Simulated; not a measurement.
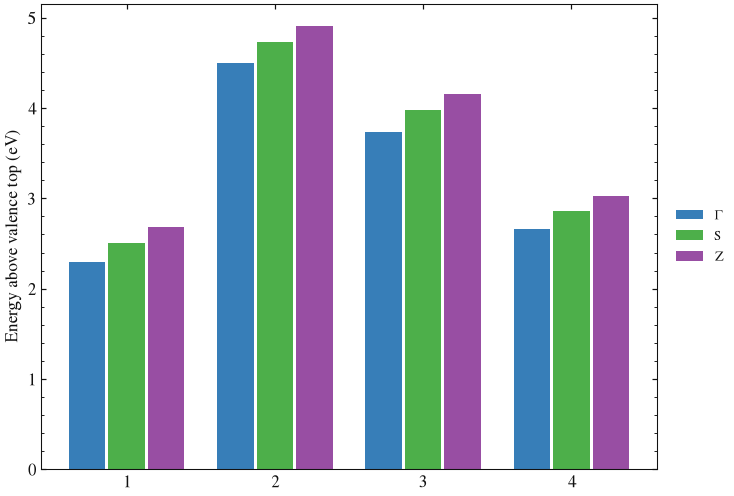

Lowest conduction level at each named k point, counted from the valence-band top at T, by several methods on one cell of BaTiO₃, space group Amm2 (No. 38), 5 atoms in the primitive cell, relaxed with r2SCAN; a = 3.96 Å, b = 4.05 Å, c = 4.05 Å, α = 89.67°, β = 90.00°, γ = 90.00°. All runs are without spin-orbit coupling and carry no moments. In reduced coordinates of the cell that was run, S is (0, 0, −0.5), Z is (−0.5, 0, 0) and T is (−0.5, −0.5, −0.5).

> Which column is which method? They are r2SCAN, PBE, PBE0 and HSE06.

1 is PBE; 2 is PBE0; 3 is HSE06; 4 is r2SCAN.

| method | program | Γ (eV) | S (eV) | Z (eV) |
| --- | --- | --- | --- | --- |
| PBE | unnamed code | 2.29 | 2.51 | 2.68 |
| r2SCAN | unnamed code | 2.66 | 2.86 | 3.03 |
| HSE06 | unnamed code | 3.74 | 3.98 | 4.16 |
| PBE0 | unnamed code | 4.50 | 4.73 | 4.91 |

> Does HSE06 shift these levels rigidly from PBE?

The shifts are +1.45 eV at Γ, +1.47 eV at S and +1.48 eV at Z, and at points that aren't plotted +1.63 eV (Y), +1.63 eV (R), +1.71 eV (T), +1.63 eV (X) and +1.71 eV (A): over the named points that both runs hold, a spread of 0.26 eV on a mean of 1.59 eV, so one shift describes them only roughly.

Settings. PBE: built-in PAW set, 6×6×6 k mesh, 420 eV cutoff, Fermi-Dirac smearing of 0.02 eV. r2SCAN: built-in PAW set, 6×6×6 k mesh, 500 eV cutoff, fixed occupations. HSE06: built-in PAW set, 4×4×4 k mesh, 420 eV cutoff, fixed occupations. PBE0: built-in PAW set, 4×4×4 k mesh, 420 eV cutoff, fixed occupations.

These are four of the 6 methods that were run on this cell. The cell comes from a database of computed structures, and whether it is the stable form of this composition wasn't checked. r2SCAN, HSE06 and PBE0: the PAW data sets were made with another functional. LDA, GGA and most meta-GGA functionals understate gaps. In reduced coordinates of the cell that was run, Y is (0, −0.5, −0.5), R is (−0.5, 0, −0.5), T is (−0.5, −0.5, −0.5), X is (0, 0.497, −0.497) and A is (−0.5, 0.497, −0.497).

Wall time of the runs with 5 atoms in the input: PBE band structure, 6.3 s; r2SCAN single point, 7.4 s; PBE0 single point, 56 s; HSE06 single point, 57 s. They ran on 4 threads of Arm Neoverse V1. Launch command: `dft run input.yaml --threads 4 --pin off --max-ram 6451MiB --backend cpu --events-out ev --progress --plain --runs-dir out`. The times give a sense of scale, and aren't a controlled comparison. The hosts were shared, and the program was a development build.
